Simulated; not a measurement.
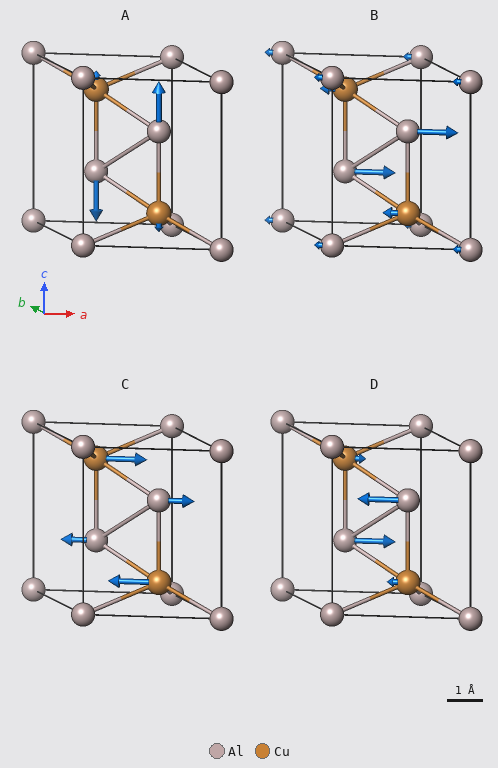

Four optical modes of a crystal of Al3Cu2 at 0.98 times its rest volume at the zone centre, in no order (one member of each degenerate set). Displacements are drawn as blue arrows; their common scale and sign are arbitrary. A ball-and-stick model of the cell of the calculation, seen slightly off an axis.

All numbers below come from an electronic-structure code, DFT PBE, scalar-relativistic, plane waves, PAW. Set-up: plane-wave cutoff 420 eV; k-point mesh 12 × 12 × 8; occupations fermi dirac; smearing width 0.15 eV; no spin polarisation.

The frequencies depend somewhat on the k-mesh and the smearing.

Rank the modes by frequency, softest first.

C (123 cm⁻¹), B (198 cm⁻¹), D (268 cm⁻¹), A (352 cm⁻¹). C, E_g: The Al (1a) atoms stay at rest; all motion is along a; atoms of one kind move against one another, with no net shift of any sublattice; the kinetic energy is shared as Cu 85 %, Al 15 %. B, E_u: The Al (2d) sublattice moves against the Cu and Al (1a) sublattices, along a; the kinetic energy is shared as Al 75 %, Cu 25 %. D, E_g: The Al (1a) atoms stay at rest; all motion is along a; atoms of one kind move against one another, with no net shift of any sublattice; the kinetic energy is shared as Al 85 %, Cu 15 %. A, A₁g: The Al (1a) atoms stay at rest; all motion is along c; atoms of one kind move against one another, with no net shift of any sublattice; the kinetic energy is shared as Al 90 %, Cu 10 %. The crystal is metallic in this run.

Timing: the PBE phonon run behind this took 5 min of wall time on 2 threads of Arm Neoverse V1, with a peak memory of 2.3 GiB. Command: `dft run input.yaml --threads 2 --pin off --max-ram 7168MiB --backend cpu --events-out ev --progress --plain --runs-dir out`. The host was shared, so the time is rough. The program was a development build.
